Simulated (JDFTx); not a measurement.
# A series of single points on Ga

System: Ga (1 atom in the cell).
Method: Kohn-Sham DFT of a periodic cell, PBE, PseudoDojo-SR-PBE-0.5-standard, no spin polarisation (JDFTx 1.7.0 (patched build)).

The 7 runs differ only in the geometry, by an even scaling of the cell at fixed fractional positions. The structure derives from a Materials Project entry.

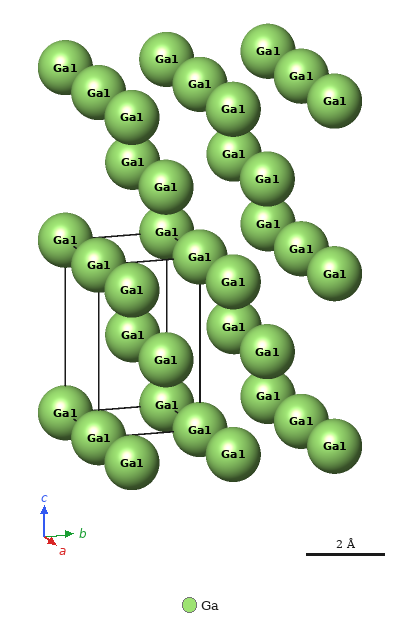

Figure 1. The structure of run 4 (spheres-only view of the cell 2 times as large as that of the calculation, set on its symmetry axes, repeated 2 × 2 × 2, seen slightly off an axis; atoms are numbered from 1 in the order of the input).

### Input of run 4
```
lattice \
   -2.6161344273     2.6161344273     2.6161344273 \
    2.6161344273    -2.6161344273     2.6161344273 \
    4.3675800637     4.3675800637    -4.3675800637
coords-type Lattice
ion Ga     0.0000000000     0.0000000000     0.0000000000 1

ion-species pseudo/Ga.upf
elec-cutoff 40
elec-ex-corr gga-PBE
kpoint-folding 13 13 13
elec-smearing Fermi 0.0018374661
elec-n-bands 12
electronic-SCF nIterations 100 energyDiffThreshold 1e-08
electronic-minimize nIterations 30 energyDiffThreshold 1e-7
forces-output-coords Cartesian

dump-name run.$VAR
dump End Ecomponents EigStats BandEigs Kpoints Forces Stress
```

Command:
```bash
jdftx -c 1 -i Ga.in -o Ga.out
```

Lattice vectors (Å) and fractional positions of run 4:
```
  -1.384399    1.384399    2.311224
   1.384399   -1.384399    2.311224
   1.384399    1.384399   -2.311224
Ga  0.000000  0.000000  0.000000
```

Run 2 differs from it as follows:
```diff
-   -2.6161344273     2.6161344273     2.6161344273 \
-    2.6161344273    -2.6161344273     2.6161344273 \
-    4.3675800637     4.3675800637    -4.3675800637
+   -2.5807769251     2.5807769251     2.5807769251 \
+    2.5807769251    -2.5807769251     2.5807769251 \
+    4.3085514754     4.3085514754    -4.3085514754
```

### Results, with one run withheld

| run | volume per atom (Å³) | free energy per atom, from the lowest run given (meV) | pressure (GPa) |
| --- | --- | --- | --- |
| 1 | 16.655 | 50.75 | 8.40 |
| 2 | 17.010 | ? | ? |
| 3 | 17.364 | 21.20 | 4.95 |
| 4 | 17.718 | 11.74 | 3.50 |
| 5 | 18.073 | 5.30 | 2.22 |
| 6 | 18.427 | 1.50 | 1.11 |
| 7 | 18.781 | 0.00 | 0.14 |

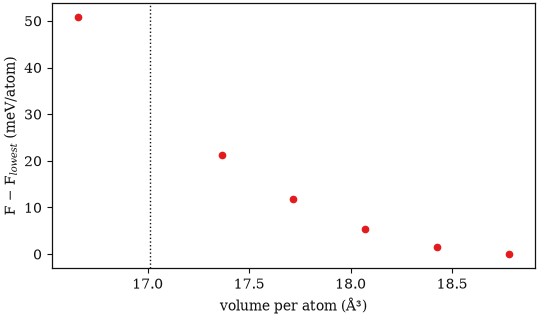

Figure 2. Free energy per atom of the runs given; the dotted line marks run 2.

Estimate the energy of run 2 from the others.

A cubic polynomial in V^(−2/3) (the Birch–Murnaghan form), fitted to the 6 runs given, misses them by at most 0.02 meV per atom. With x = V^(−2/3) − 0.14661 Å⁻², it reads F = 9.7344 + 3646.2 x + 3.5116e+05 x² + 2.0643e+06 x³ (meV per atom). At run 2 it gives 34.02 meV per atom, and the run itself gives 34.07. The slope of the fit gives a pressure −dF/dV of 6.64 GPa there, and the run prints 6.58 GPa. The two needn't agree exactly: the fit is approximate, and the printed stress carries an error of its own. The fit has no minimum inside this range.

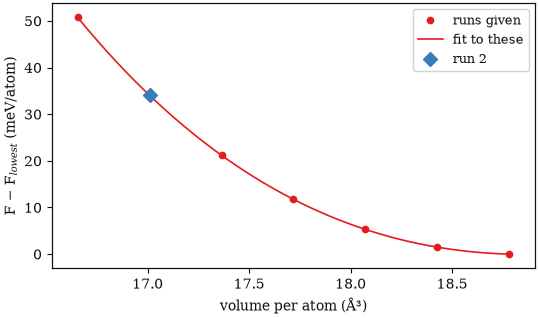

Figure 3. The fit and the withheld run.

### Some lines of the output (run 2)
```
[...]
unit cell volume = 114.787
     Etot =      -67.1192012810402900
        F =      -67.1193012200402706
	HOMO-LUMO gap: +0.001861
	Optical gap  : +0.025706 at state 149 ( [ +0.153846 -0.230769 -0.461538 ] spin 0 )
```

Time and hardware: 7 timed runs behind this (PBE equation of state) took 54 to 97 s of wall time each (median 96 s), on one thread of Arm Neoverse V2. The hosts were shared, so the times are rough.
